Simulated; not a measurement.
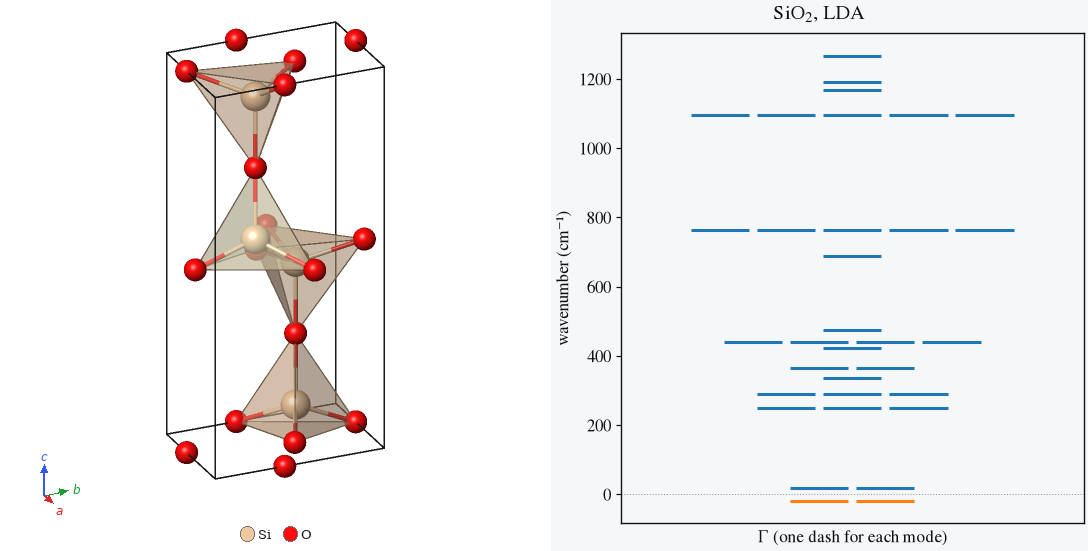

Computed with an electronic-structure code: harmonic phonon frequencies at the zone centre with atoms at rest in the given cell, without the long-range term of polar modes, the three translations left out, imaginary frequencies are negative; plane waves with PAW datasets, Γ-centred k mesh. Level: LDA, no spin polarisation.

- wave cutoff: 420 eV
- k mesh: 6×6×4
- occupations: fixed
- pressure: 0 GPa
- phonon method: linear response

The given structure:
```xyz
12
Lattice="5.0120 0.0000 0.0000 -2.5060 4.3405 0.0000 0.0000 0.0000 8.5397" Properties=species:S:1:pos:R:3 pbc="T T T"
Si    2.5060    1.4468    8.0020
Si    2.5060    1.4468    4.8075
Si    0.0000    2.8937    0.5377
Si    0.0000    2.8937    3.7321
O    -1.0311    1.7859    0.0000
O     1.0311    1.7859    4.2698
O     2.9498    0.0000    4.2698
O     1.4749    2.5546    0.0000
O    -1.4749    2.5546    4.2698
O     2.5060    1.4468    6.4048
O     0.0000    2.8937    2.1349
O     2.0622    0.0000    0.0000
```

Zone-centre optical phonon frequencies (the three acoustic modes are left out) for SiO₂, space group P6_322 (No. 182). Imaginary frequencies are drawn as negative. The conventional cell is drawn beside the plot.

Two modes are imaginary, the softest at 20.0i cm⁻¹, so the structure is dynamically unstable. The highest mode lies at 1267.0 cm⁻¹ (without the field of polar modes).

The LDA phonon run behind this took 3.8 min on 4 threads of Arm Neoverse V1, with a peak memory of 2.5 GiB. The command was `dft run input.yaml --threads 4 --pin off --max-ram 12288MiB --backend cpu --events-out ev --progress --plain --runs-dir out`. The host was shared, so the time is rough. The program was a development build.
